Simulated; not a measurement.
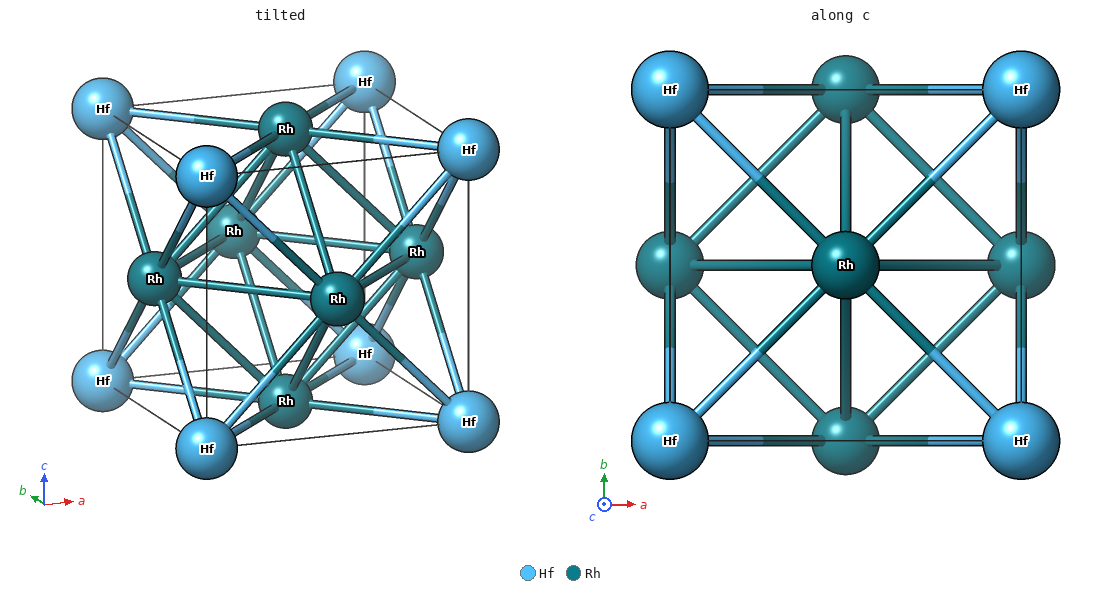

The crystal in a ball-and-stick representation, seen slightly off an axis and along the c axis. The lines enclose the conventional unit cell; boundary atoms appear with their images. Cell: a = 3.95 Å, b = 3.95 Å, c = 3.95 Å, α = 90.00°, β = 90.00°, γ = 90.00°.

The structure was taken from a structure as deposited in the Crystallography Open Database. Earlier steps of the study may have refined or changed the cell and positions. A calculation with the program used it as input.

### Explain the picture.

The formula is HfRh3. It belongs to space group Pm-3m (No. 221) and has a primitive cubic lattice. This arrangement goes by the name Cu₃Au (L1₂) type. Cell content 1 Hf, 3 Rh; Z = 1. Around each Hf lie twelve Rh in a cuboctahedral arrangement at about 2.8 Å. The coordination shell of Rh holds eight Rh and four Hf in a cuboctahedral arrangement (about 2.8 Å to Rh, 2.8 Å to Hf). The bonds build a three-dimensional framework.

Computational set-up: DFT PBE, scalar-relativistic, plane waves, PAW, an energy cutoff of 420 eV, k-grid 12×12×12, Gaussian smearing of 0.1 eV, no spin polarisation.

### Does it come out as a metal, or with a gap?

A metal: bands cross the Fermi level.

### What net charge does each kind of atom have (Bader)?

Hf +1.69 e; Rh -0.56 e.

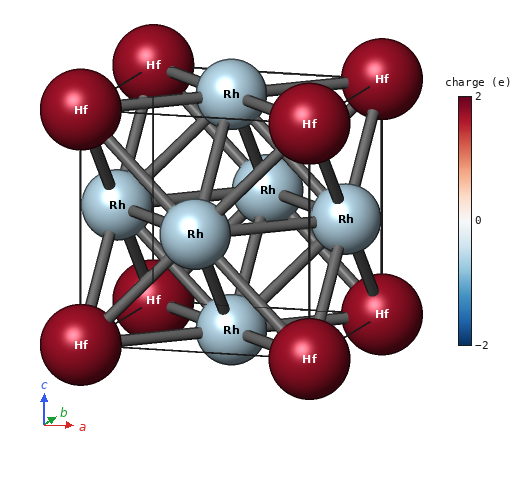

The atoms coloured by those charges. The run's cell of 4 atoms is drawn.

### Is this the optimised geometry for these settings?

Yes. All forces vanish to within 0.01 eV/Å. The pressure is 0.0 GPa, close to zero.

The PBE single point behind this (4 atoms in its input) took 2.1 min of wall time on one thread of Intel Xeon at 2.5 GHz (Skylake/Cascade Lake), with a peak memory of 0.64 GiB. The command was `dft run input.yaml --threads 1 --pin off --max-ram 2560MiB --backend cpu --events-out ev --progress --plain --runs-dir out`. The host was shared, so the time is rough. The program was a development build.
